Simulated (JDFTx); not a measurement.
## Single-point calculation at one volume of an equation of state, with input and output: PtSe2

PtSe2 (P-3m1, 3 atoms in the cell), computed with Kohn-Sham DFT of a periodic cell, PBEsol, PseudoDojo-SR-PBEsol-0.4.1-standard, no spin polarisation (JDFTx 1.7.0 (patched build)).

The structure derives from an entry of the Crystallography Open Database. It belongs to a series of runs on one base structure; here: volume scaled by 1.02.

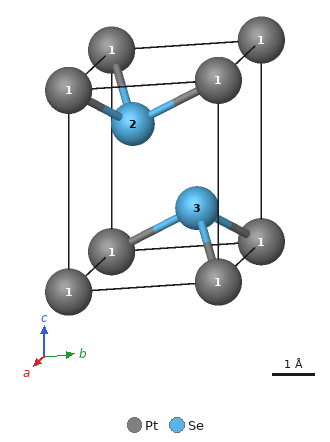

*The input geometry (ball-and-stick view of the cell of the calculation, seen slightly off an axis; atoms are numbered from 1 in the order of the input). An atom can appear more than once, as a periodic image.*

## Summary

| quantity | value |
| --- | --- |
| outcome | converged |
| space group (tolerance 0.01 Å) | P-3m1 (164) |
| electrons treated | 50 |
| free energy | −9363.1540 eV |
| Fermi energy | 13.270 eV |
| gap on the k-point mesh | none (metallic) |
| pressure | −0.56 GPa |
| largest force (length of the vector) | 0.092 eV/Å |
| hardware | 1 thread of Intel Xeon (Granite Rapids), 128 GiB of memory available, shared host |
| wall time | 3.5 min |
| peak memory | 0.43 GiB |

Spin–orbit coupling is left out, which matters for Pt.

## The input
```
lattice \
    7.0839463476    -3.5419731738     0.0000000000 \
    0.0000000000     6.1348774961     0.0000000000 \
    0.0000000000     0.0000000000     9.6291451159
coords-type Lattice
ion Pt     0.0000000000     0.0000000000     0.0000000000 1
ion Se     0.6666666667     0.3333333333     0.7500000000 1
ion Se     0.3333333333     0.6666666667     0.2500000000 1

ion-species pseudo/Pt.upf
ion-species pseudo/Se.upf
elec-cutoff 43 344
elec-ex-corr gga-PBEsol
kpoint-folding 8 8 5
elec-smearing Fermi 0.0018374661
elec-n-bands 33
electronic-SCF nIterations 100 energyDiffThreshold 1e-09
electronic-minimize nIterations 30 energyDiffThreshold 1e-7
forces-output-coords Cartesian

dump-name run.$VAR
dump End Ecomponents EigStats BandEigs Kpoints Forces Stress
```

Launch command:
```bash
jdftx -c 1 -i PtSe2.in -o PtSe2.out
```

## What the program printed
```
*************** JDFTx 1.7.0 (patched build) ***************

Input parsed successfully to the following command list (including defaults):
[... the input with its defaults ...]

---------- Setting up symmetries ----------

Found 24 point-group symmetries of the bravais lattice
Found 12 space-group symmetries with basis
Applied RMS atom displacement 3.3394e-10 bohrs to make symmetries exact.

---------- Initializing the Grid ----------
R =
[      7.08395     -3.54197            0  ]
[            0      6.13488            0  ]
[            0            0      9.62915  ]
unit cell volume = 418.474
G =
[   0.886961   0.512087         -0  ]
[          0    1.02417          0  ]
[          0         -0   0.652517  ]
Minimum fftbox size, Smin = [  60  60  84  ]
Chosen fftbox size, S = [  60  60  84  ]

---------- Initializing tighter grid for wavefunction operations ----------
R =
[      7.08395     -3.54197            0  ]
[            0      6.13488            0  ]
[            0            0      9.62915  ]
unit cell volume = 418.474
G =
[   0.886961   0.512087         -0  ]
[          0    1.02417          0  ]
[          0         -0   0.652517  ]
Minimum fftbox size, Smin = [  44  44  60  ]
Chosen fftbox size, S = [  48  48  60  ]

---------- Exchange Correlation functional ----------
Initalized PBEsol GGA exchange.
Initalized PBEsol GGA correlation.

---------- Setting up pseudopotentials ----------
Width of ionic core gaussian charges (only for fluid interactions / plotting) set to 0

Reading pseudopotential file 'pseudo/Pt.upf':
  'Pt' pseudopotential, 'PBESOL' functional
  Generated using ONCVPSP code by D. R. Hamann
  18 valence electrons, 4 orbitals, 8 projectors, 1001 radial grid points, with lMax = 3
    5S    l: 0   occupation:  2.0   eigenvalue: -3.744084
    5P    l: 1   occupation:  6.0   eigenvalue: -2.059473
    5D    l: 2   occupation:  9.0   eigenvalue: -0.226650
    6S    l: 0   occupation:  1.0   eigenvalue: -0.209389
  Core radius for overlap checks: 1.88 bohrs.

Reading pseudopotential file 'pseudo/Se.upf':
  'Se' pseudopotential, 'PBESOL' functional
  Generated using ONCVPSP code by D. R. Hamann
  16 valence electrons, 3 orbitals, 6 projectors, 1001 radial grid points, with lMax = 2
    3D    l: 2   occupation: 10.0   eigenvalue: -1.952113
    4S    l: 0   occupation:  2.0   eigenvalue: -0.635470
    4P    l: 1   occupation:  4.0   eigenvalue: -0.239251
  Core radius for overlap checks: 1.83 bohrs.

Initialized 2 species with 3 total atoms.

Folded 1 k-points by 8x8x5 to 320 k-points.

---------- Setting up k-points, bands, fillings ----------
Reduced to 40 k-points under symmetry.
Computing the number of bands and number of electrons
Calculating initial fillings.
nElectrons:  50.000000   nBands: 33   nStates: 40

----- Setting up reduced wavefunction bases (one per k-point) -----
average nbasis = 5635.778 , ideal nbasis = 5635.930

---------- Setting up ewald sum ----------
Optimum gaussian width for ewald sums = 2.484732 bohr.
Real space sum over 1089 unit cells with max indices [  5  5  4  ]
Reciprocal space sum over 2535 terms with max indices [  6  6  7  ]

---------- Allocating electronic variables ----------
Initializing wave functions:  linear combination of atomic orbitals
Note: number of bands (33) exceeds available atomic orbitals (28)
Pt pseudo-atom occupations:   s ( 2 0 )  p ( 6 )  d ( 10 )
Se pseudo-atom occupations:   s ( 2 )  p ( 4 )  d ( 10 )
	FillingsUpdate:  mu: +0.546294808  nElectrons: 50.000000
LCAOMinimize: Iter:   0  F: -343.0544244050398106  |grad|_K:  1.144e-02  alpha:  1.000e+00
	FillingsUpdate:  mu: +0.700116311  nElectrons: 50.000000
LCAOMinimize: Iter:   1  F: -343.6205367014898115  |grad|_K:  5.896e-03  alpha:  4.556e-01  linmin:  1.385e-01  cgtest: -1.250e+00
LCAOMinimize: 	Bad step direction: g.d > 0.
[... 18 lines of inner loops ...]
LCAOMinimize: Iter:   8  F: -343.9659672359216529  |grad|_K:  9.320e-07  alpha:  4.636e-01  linmin: -3.115e-04  cgtest:  6.927e-03
	FillingsUpdate:  mu: +0.500996691  nElectrons: 50.000000
LCAOMinimize: Iter:   9  F: -343.9659672507428354  |grad|_K:  8.199e-08  alpha:  7.831e-01  linmin: -7.034e-04  cgtest:  1.668e-03
LCAOMinimize: Converged (|Delta F|<1.000000e-06 for 2 iters).

-------- Electronic minimization -----------
Will mix electronic density at each iteration.
	FillingsUpdate:  mu: +0.500996691  nElectrons: 50.000000
	FillingsUpdate:  mu: +0.491024777  nElectrons: 50.000000
SCF: Cycle:  0   F: -344.063352957689062   dF: -9.739e-02   |Residual|: 9.898e-02   |deigs|: 1.376e-01
	FillingsUpdate:  mu: +0.489437176  nElectrons: 50.000000
SCF: Cycle:  1   F: -344.086542264612490   dF: -2.319e-02   |Residual|: 5.186e-02   |deigs|: 1.131e-02
	FillingsUpdate:  mu: +0.486403474  nElectrons: 50.000000
SCF: Cycle:  2   F: -344.088342835272215   dF: -1.801e-03   |Residual|: 2.143e-02   |deigs|: 5.501e-03
	FillingsUpdate:  mu: +0.487310467  nElectrons: 50.000000
SCF: Cycle:  3   F: -344.089538843689240   dF: -1.196e-03   |Residual|: 8.560e-03   |deigs|: 2.969e-03
	FillingsUpdate:  mu: +0.487531717  nElectrons: 50.000000
SCF: Cycle:  4   F: -344.089558748410354   dF: -1.990e-05   |Residual|: 2.083e-03   |deigs|: 6.281e-04
	FillingsUpdate:  mu: +0.487553653  nElectrons: 50.000000
SCF: Cycle:  5   F: -344.089562185902309   dF: -3.437e-06   |Residual|: 8.601e-04   |deigs|: 1.630e-04
	FillingsUpdate:  mu: +0.487645056  nElectrons: 50.000000
SCF: Cycle:  6   F: -344.089563273355452   dF: -1.087e-06   |Residual|: 2.164e-04   |deigs|: 1.302e-04
	FillingsUpdate:  mu: +0.487655339  nElectrons: 50.000000
SCF: Cycle:  7   F: -344.089563540017593   dF: -2.667e-07   |Residual|: 9.424e-05   |deigs|: 1.507e-05
	FillingsUpdate:  mu: +0.487654757  nElectrons: 50.000000
SCF: Cycle:  8   F: -344.089563677044453   dF: -1.370e-07   |Residual|: 3.169e-05   |deigs|: 2.018e-05
	FillingsUpdate:  mu: +0.487656044  nElectrons: 50.000000
SCF: Cycle:  9   F: -344.089563711633673   dF: -3.459e-08   |Residual|: 1.413e-05   |deigs|: 8.786e-06
	FillingsUpdate:  mu: +0.487656450  nElectrons: 50.000000
SCF: Cycle: 10   F: -344.089563731941041   dF: -2.031e-08   |Residual|: 7.495e-06   |deigs|: 1.060e-05
	FillingsUpdate:  mu: +0.487656364  nElectrons: 50.000000
SCF: Cycle: 11   F: -344.089563738143568   dF: -6.203e-09   |Residual|: 2.102e-06   |deigs|: 5.449e-06
	FillingsUpdate:  mu: +0.487656353  nElectrons: 50.000000
SCF: Cycle: 12   F: -344.089563742736573   dF: -4.593e-09   |Residual|: 1.819e-06   |deigs|: 8.438e-06
	FillingsUpdate:  mu: +0.487656328  nElectrons: 50.000000
SCF: Cycle: 13   F: -344.089563743808185   dF: -1.072e-09   |Residual|: 1.607e-06   |deigs|: 4.434e-06
	FillingsUpdate:  mu: +0.487656341  nElectrons: 50.000000
SCF: Cycle: 14   F: -344.089563744575855   dF: -7.677e-10   |Residual|: 2.225e-06   |deigs|: 6.824e-06
	FillingsUpdate:  mu: +0.487656310  nElectrons: 50.000000
SCF: Cycle: 15   F: -344.089563744744282   dF: -1.684e-10   |Residual|: 4.926e-06   |deigs|: 3.729e-06
SCF: Converged (|Delta E|<1.000000e-09 for 2 iters).

Setting wave functions to eigenvectors of Hamiltonian

# Stress tensor in Cartesian coordinates [Eh/a0^3]:
[  1.30912e-05            0            0  ]
[            0  1.30912e-05            0  ]
[            0            0  3.06988e-05  ]

# Ionic positions in lattice coordinates:
ion Pt   0.000000000000000   0.000000000000000   0.000000000000000 1
ion Se   0.666666666666667   0.333333333333333   0.750000000000000 1
ion Se   0.333333333333333   0.666666666666667   0.250000000000000 1

# Forces in Cartesian coordinates:
force Pt   0.000000000000000  -0.000000000000000   0.000000000000000 1
force Se   0.000000000000000  -0.000000000000000  -0.001785203779729 1
force Se   0.000000000000000  -0.000000000000000   0.001785203779726 1

# Energy components:
   Eewald =     -217.5095833809020576
       EH =       99.3548847165634186
     Eloc =     -279.8949336750068824
      Enl =      -97.2480822958070519
      Exc =      -71.5822565952883849
 Exc_core =       28.7305224530952579
       KE =      194.0601075483377542
-------------------------------------
     Etot =     -344.0893412290080278
       TS =        0.0002225157362501
-------------------------------------
        F =     -344.0895637447442823

IonicMinimize: Iter:   0  F: -344.089563744744282  |grad|_K:  8.416e-04
IonicMinimize: None of the convergence criteria satisfied after 0 iterations.

#--- Lowdin population analysis ---
# oxidation-state Pt +0.483
# oxidation-state Se -0.139 -0.139

Dumping 'run.eigStats' ...
	eMin: -3.174034 at state 0 ( [ +0.000000 +0.000000 +0.000000 ] spin 0 )
	HOMO: +0.482928 at state 3 ( [ +0.000000 +0.125000 +0.000000 ] spin 0 )
	mu  : +0.487656
	LUMO: +0.488333 at state 4 ( [ +0.000000 +0.125000 +0.200000 ] spin 0 )
	eMax: +0.938439 at state 0 ( [ +0.000000 +0.000000 +0.000000 ] spin 0 )
	HOMO-LUMO gap: +0.005405
	Optical gap  : +0.018143 at state 9 ( [ +0.000000 +0.250000 +0.200000 ] spin 0 )
Done!
```

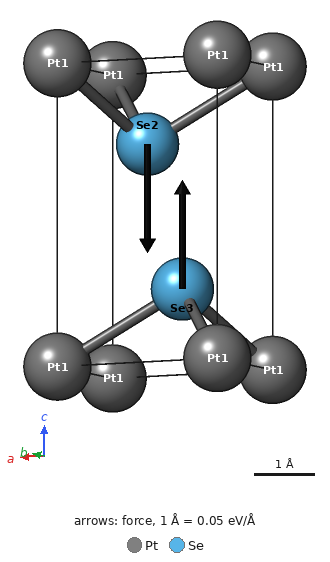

*Forces on the atoms as black arrows (ball-and-stick view of the cell of the calculation, seen at an oblique angle; atoms are numbered from 1 in the order of the input).*

The largest act on Se2, Se3 (0.09 eV/Å). The geometry is not a stationary point of this energy.
